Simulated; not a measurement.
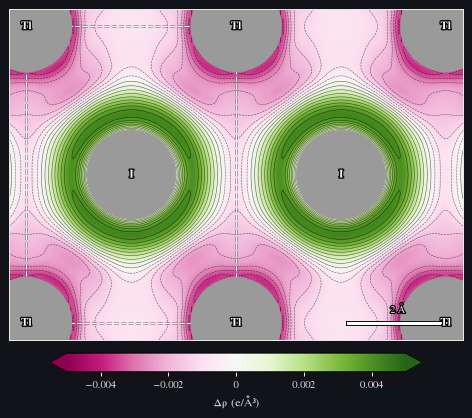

TlI: difference of two self-consistent densities at the same geometry, ρ(r2SCAN) − ρ(PBE), on the (101) plane of the conventional cell. Grey discs cover the cores, where the PAW densities can't be compared. Cores are masked to 0.9 Å (Tl) and 0.9 Å (I).

Space group Pm-3m. Spin-orbit coupling, left out here, splits and shifts the levels of such heavy elements, by tenths of an eV up to several eV.

Both runs: unnamed code, scalar-relativistic, plane waves and PAW, same cutoff, k-points and PAW files (made with PBE).

```xyz
2
Lattice="4.1980 0.0000 0.0000 0.0000 4.1980 0.0000 0.0000 0.0000 4.1980" Properties=species:S:1:pos:R:3 pbc="T T T"
Tl    0.0000    0.0000    0.0000
I     2.0990    2.0990    2.0990
```

> How does the change of level move the electrons?

Against PBE, and outside the masked cores, the largest gain, 0.004 e/Å³, lies 1.2 Å from an iodine nucleus, and the largest loss lies at the edge of the masked core of Tl.
- Bader charges are Tl +0.57 and I −0.57 e with PBE and Tl +0.61 and I −0.61 e with r2SCAN.
- At this volume the pressure is 1 GPa with PBE and 1 GPa with r2SCAN.
- The gap on the mesh is 1.66 eV with PBE and 2.01 eV with r2SCAN.

Cost: of two timed runs behind this (inputs of 2 atoms), the shorter took 18 s of wall time and the longer 24 s, on one thread of Arm Neoverse N1. Launch command: `dft run input.yaml --threads 1 --pin off --max-ram 2560MiB --backend cpu --events-out ev --progress --plain --runs-dir out`. The hosts were shared, and the program was a development build.
